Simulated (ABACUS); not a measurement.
**Energy of RbBr along an even scaling of the cell**

System: RbBr (Fm-3m, 2 atoms in the cell).
Method: Kohn-Sham DFT of a periodic cell, PBEsol, PseudoDojo NC SR 0.4.1 PBEsol standard, no spin polarisation (ABACUS 3.10.1).

The 7 runs differ only in the geometry, by an even scaling of the cell at fixed fractional positions. The structure derives from an entry of the Crystallography Open Database.

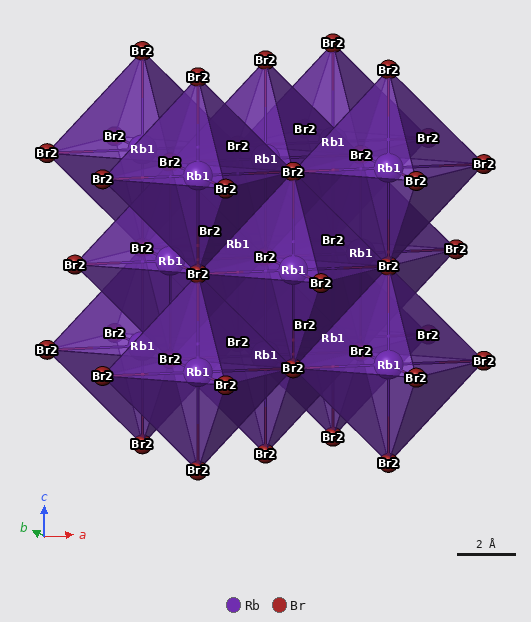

Figure 1. The structure of run 4 (polyhedral view of the cell 4 times as large as that of the calculation, set on its symmetry axes, seen slightly off an axis; polyhedra are completed across the faces of the cell; atoms are numbered from 1 in the order of the input). An atom can appear more than once, as a periodic image.

### Input of run 4
```
INPUT_PARAMETERS
suffix              RbBr
calculation         scf
basis_type          pw
pseudo_dir          ./
symmetry            1
dft_functional      pbesol
ecutwfc             47
pseudo_rcut         7
nspin               1
nbands              12
ks_solver           dav
smearing_method     fd
smearing_sigma      0.00367493
scf_thr             1e-08
scf_nmax            100
mixing_type         broyden
mixing_beta         0.7
cal_force           1
cal_stress          1
kpar                4
```

### File STRU of run 4
```
ATOMIC_SPECIES
Rb 85.4678 Rb.upf
Br 79.9040 Br.upf

LATTICE_CONSTANT
1.8897261246

LATTICE_VECTORS
0.0000000000 3.4270000000 3.4270000000
3.4270000000 0.0000000000 3.4270000000
3.4270000000 3.4270000000 0.0000000000

ATOMIC_POSITIONS
Direct

Rb
0.0
1
0.0000000000 0.0000000000 0.0000000000 1 1 1

Br
0.0
1
0.5000000000 0.5000000000 0.5000000000 1 1 1
```

### File KPT of run 4
```
K_POINTS
0
Gamma
7 7 7 0 0 0
```

Command:
```bash
OMP_NUM_THREADS=1 mpirun -np 4 abacus > log
```

Run 2 differs from it as follows:
```diff
-0.0000000000 3.4270000000 3.4270000000
-3.4270000000 0.0000000000 3.4270000000
-3.4270000000 3.4270000000 0.0000000000
+0.0000000000 3.3806835115 3.3806835115
+3.3806835115 0.0000000000 3.3806835115
+3.3806835115 3.3806835115 0.0000000000
```

### Results, with one run withheld

```tsv
run	volume per atom (Å³)	free energy per atom, from the lowest run given (meV)	pressure (GPa)	gap on the mesh (eV)
1	37.833	6.11	0.92	4.36
2	38.638	?	?	?
3	39.443	0.42	0.23	4.26
4	40.248	0.00	−0.06	4.21
5	41.053	0.95	−0.32	4.17
6	41.858	3.10	−0.54	4.13
7	42.663	6.33	−0.74	4.09
```

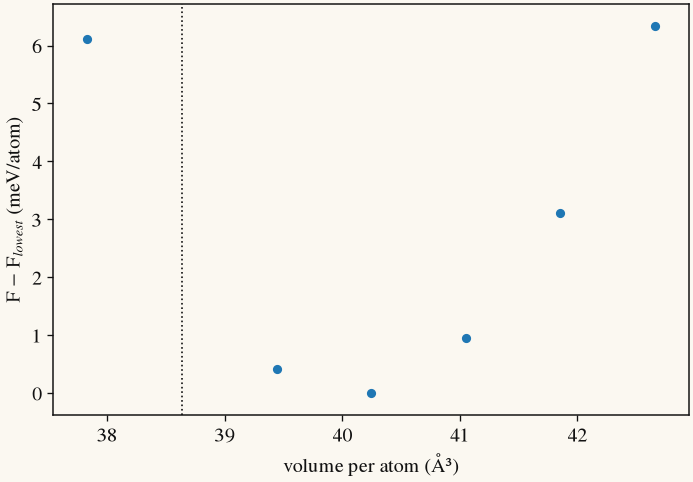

Figure 2. Free energy per atom of the runs given; the dotted line marks run 2.

What should run 2 give?

A cubic polynomial in V^(−2/3) (the Birch–Murnaghan form), fitted to the 6 runs given, misses them by under 0.01 meV per atom. With x = V^(−2/3) − 0.08484 Å⁻², it reads F = 0.12889 − 583.36 x + 5.3055e+05 x² + 3.5674e+06 x³ (meV per atom). At run 2 it gives 2.39 meV per atom, and the run itself gives 2.39. The slope of the fit gives a pressure −dF/dV of 0.56 GPa there, and the run prints 0.55 GPa. The fit has its minimum at 40.079 Å³ per atom, where V d²F/dV² gives 13.9 GPa: the bulk modulus at this level, since symmetry fixes the shape and the positions. The gap on the mesh goes, without turning, from 4.36 eV in run 1 to 4.09 eV in run 7; run 2 has 4.31 eV. These are gaps of this functional on this mesh, which can miss the band edges; they aren't the measured gap.

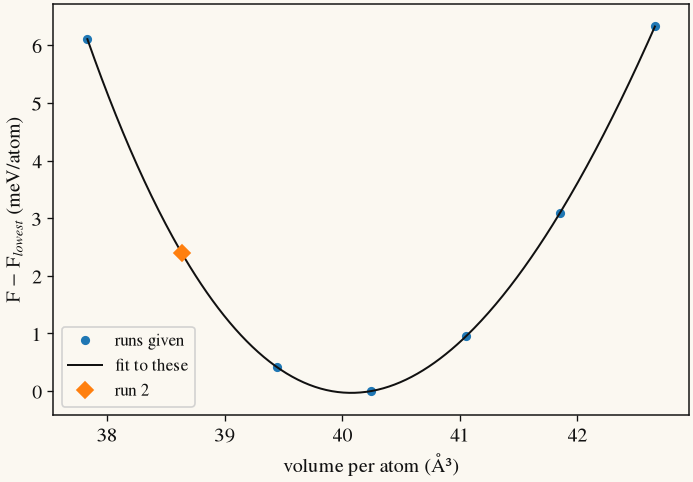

Figure 3. The fit and the withheld run.

### Some lines of the output (run 2)
```
[...]
                          Volume (Bohr^3) = 521.483
                             Volume (A^3) = 77.2757
 E_Fermi        0.2371146920         3.2261108909
 E_Fermi        0.2115968165         2.8789223833
 E_Fermi        0.2102973712         2.8612425231
 E_Fermi        0.1871138807         2.5458149526
 E_Fermi        0.1875561432         2.5518322417
 E_Fermi        0.1877650701         2.5546748390
 E_KS(sigma->0) -85.7759648379       -1167.0418732426
 E_Fermi        0.1877792842         2.5548682315
 final etot is -1167.0418732 eV
 EFERMI = 2.5548682315 eV
 TOTAL-PRESSURE: 5.527495 KBAR
 !FINAL_ETOT_IS -1167.0418732425787312 eV
```

Run times: 7 timed runs behind this (PBEsol equation of state; inputs of 2 atoms) took 11 to 19 s of wall time each (median 14 s), on 4 MPI ranks of Intel Xeon Platinum 8259CL (Skylake/Cascade Lake). The hosts were shared with other jobs.
